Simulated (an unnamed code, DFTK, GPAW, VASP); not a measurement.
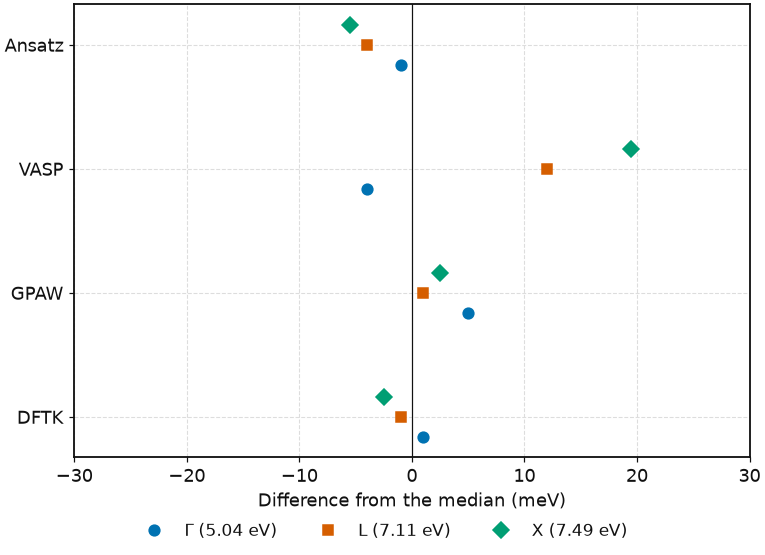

Lowest conduction level at each named k point, counted from the valence-band top at Γ, for rocksalt NaCl, space group Fm-3m (No. 225), 2 atoms in the primitive cell; cubic a = 5.588 Å. Four programs ran PBEsol (no spin polarisation, no spin-orbit coupling) on the same cell and 8×8×8 k mesh. The plot shows each result less the median of the plane-wave runs, which the legend gives.

Question: What spread should one expect between these programs?

Answer: The plane-wave programs (unnamed code, VASP, GPAW and DFTK) agree within 26 meV at these points; their potentials differ as well, also in the shells treated as valence.

```
program         kind  valence electrons  Γ (eV)  L (eV)  X (eV)
   DFTK  plane waves                 16   5.040   7.110   7.490
   GPAW  plane waves                 14   5.044   7.112   7.495
   VASP  plane waves                 14   5.035   7.123   7.512
 unnamed  plane waves                 16   5.038   7.107   7.487
```

Settings. dojo.nc.sr.pbesol.v0_4_1.standard.upf (PBEsol), 1197 eV cutoff, Fermi-Dirac smearing of 0.05 eV (DFTK). PAW data sets generated in the run's folder for this functional, 800 eV cutoff, Fermi-Dirac smearing of 0.05 eV (GPAW 26.7.0). VASP PAW PBE potentials, release 64 (Cl, Na_pv), 520 eV cutoff, Fermi-Dirac smearing of 0.05 eV (VASP). Unnamed-code PAW, 420 eV cutoff, fixed occupations (unnamed code).

LDA, GGA and most meta-GGA functionals understate gaps. The cell is a database's computed one. The unnamed code and VASP: the PAW data sets were made with another functional.

Time and hardware:

|  | unnamed code | VASP | GPAW | DFTK |
| --- | --- | --- | --- | --- |
| wall time | 5.1 s | – | – | – |
| run on | 2 threads | 1 core | 1 thread | 1 thread |
| processor | Arm Neoverse V1 | AMD EPYC 9R45 (Zen 5) | Arm Neoverse N1 | Intel Xeon Platinum 8375C (Ice Lake) |
| launch command | `dft run input.yaml --threads 2 --pin off --max-ram 5632MiB --backend cpu --events-out ev --progress --plain --runs-dir out` | `mpirun -np 1 vasp_std > vasp.out` | `gpaw-setup -f PBEsol Cl Na; OMP_NUM_THREADS=1 python run.py` | `julia --threads=1 run.jl` |

Each time is that of a single run on a shared host, so it is rough. A run may also have computed things that aren't shown. The unnamed code was a development build.
